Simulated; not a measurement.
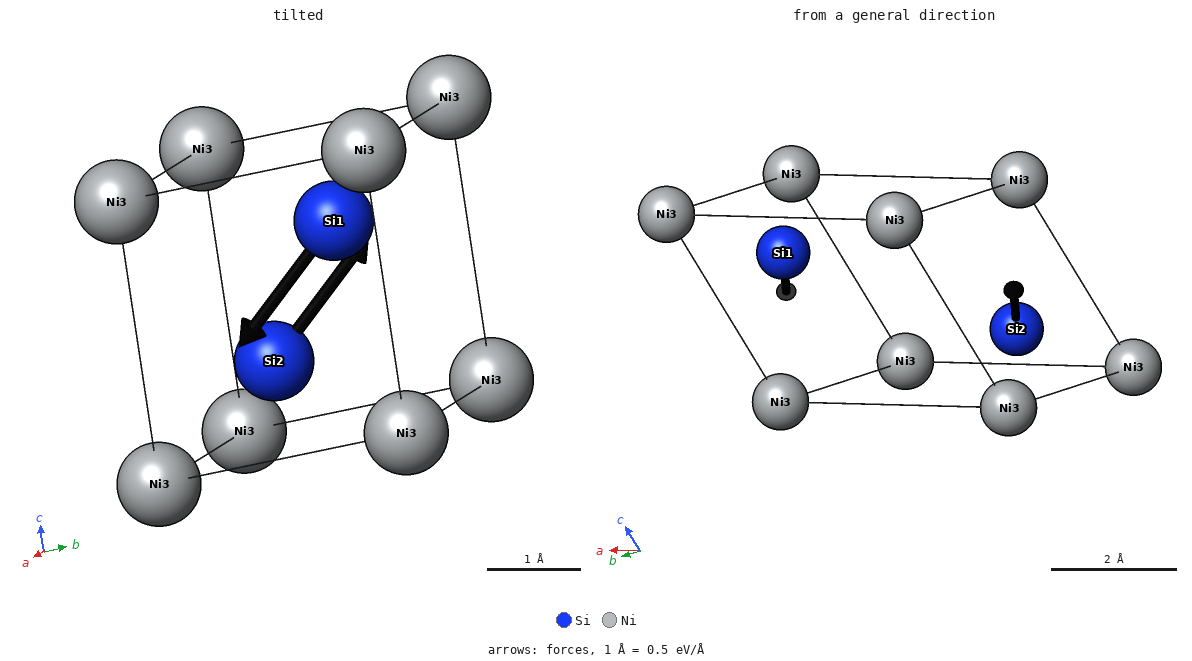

We look at a spheres-only model of the crystal slightly off an axis and from a general direction. Lines trace the edges of the cell (the run's own, in a reduced setting). The arrows are the computed forces on the atoms.

System: Si₂Ni. The numbers come from DFT PBE, scalar-relativistic, plane waves, PAW, using cutoff 420 eV, k-points about 0.13 Å⁻¹ apart, Gaussian smearing of 0.15 eV, no spin polarisation (a spin-restricted run, not always the ground state).

Q: Are the atoms in equilibrium?

A: No. The atoms still feel forces of up to about 0.69 eV/Å, far above a usual threshold of 0.01 to 0.03 eV/Å.

Q: Identify the atom with the maximum force.

A: Si1 and Si2, about 0.69 eV/Å.

Provenance: a structure as deposited in the Crystallography Open Database. The cell was then strained or its atoms displaced on purpose. It went into a calculation with the program.

Run time: the PBE single point behind this (3 atoms in its input) needed 15 s of wall time on one thread of Intel Xeon Platinum 8488C (Sapphire Rapids), with a peak memory of 0.68 GiB. The host was shared, and the program was a development build.
